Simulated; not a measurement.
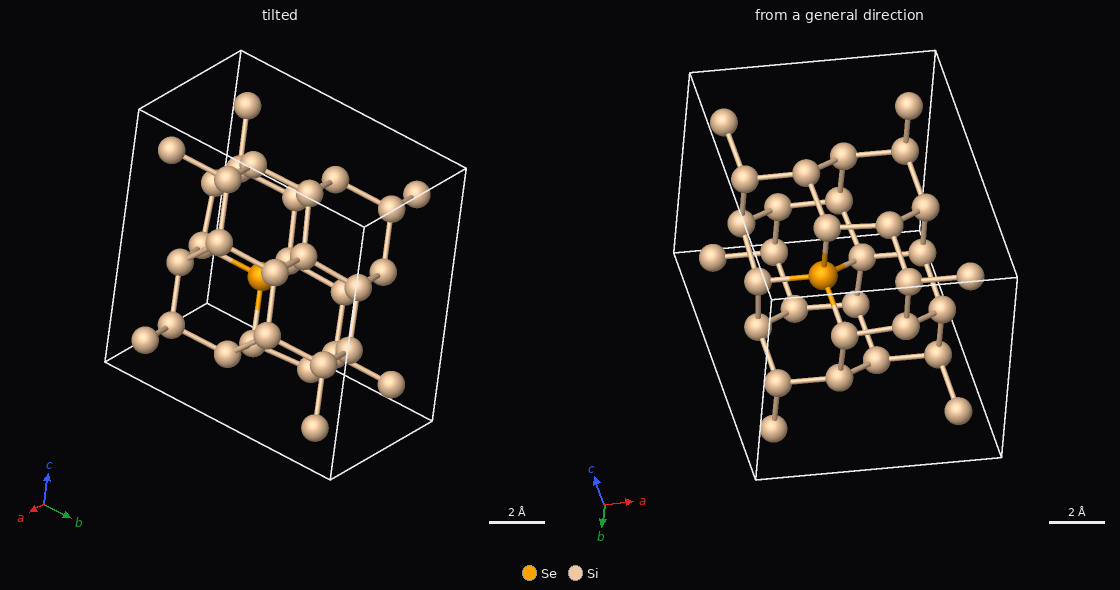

We look at a ball-and-stick model of the crystal slightly off an axis and from a general direction. The box is the supercell; atoms on or close to its faces, edges and corners are drawn wherever they repeat. The host is Si, in a cell of 32 sites, and the cell carries a charge of +2.

Where does the cell differ from the host, and how?

Selenium on a silicon site (a substitutional impurity). It is bonded to four Si in a tetrahedral arrangement at about 2.5 Å.

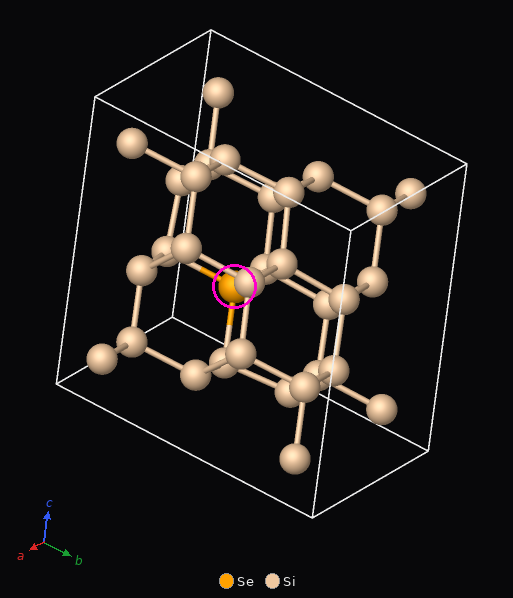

The same cell with a ring at the defect's site.

The atoms were relaxed in the host's cell with the program, DFT PBEsol, scalar-relativistic, plane waves, PAW.

Time and hardware: the PBEsol relaxation behind this (32 atoms in its input) took 2.6 min on 4 threads of Arm Neoverse V1, with a peak memory of 1.9 GiB. The machine was shared, and the program was a development build.
